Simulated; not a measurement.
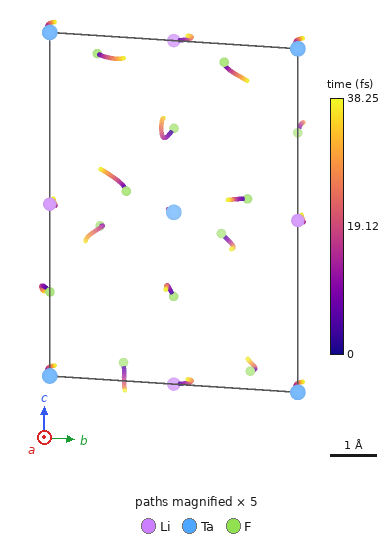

First-principles dynamics of a 16-atom cell of LiTaF₆ (set up in R-3), 38 fs long. Dots mark each atom's position at evenly spaced times, coloured by time; spheres stand at the starting positions. The excursions are magnified 5 times. Seen along the a axis in the simulation cell.

All numbers below come from an electronic-structure code, DFT PBEsol, scalar-relativistic, plane waves, PAW. Set-up: plane-wave cutoff 420 eV; k-point mesh 2 × 2 × 2; Fermi-Dirac smearing 0.02 eV; constant energy (NVE); velocities drawn for 200 K; time step 0.75 fs.

### How do the atoms move?

Root-mean-square distances from the starting positions over the second half, with the common drift of all atoms taken out: F 0.09 Å, Li 0.07 Å, Ta 0.04 Å. The run lasts only 38 fs, too short to tell vibration from diffusion. The mean temperature in the second half is 106 K (standard deviation 26 K). The potential energy still changes at the end, so equilibrium isn't shown. The potential energy in the second half lies on average 11.4 meV per atom above the first frame. The mean pressure there is 1.0 GPa. The total energy stays between −0.00094 and 0.022 meV per atom of its start. A straight-line fit has a slope that amounts to +0.0054 meV per atom over 38 fs (under 0.1 % of the mean kinetic energy), and the ripple about it is 0.1 % of the kinetic energy's fluctuation. With a drift under 2 % and a ripple under 7 %, the integration is accurate.

The run took roughly 6 core-minutes on a shared host.
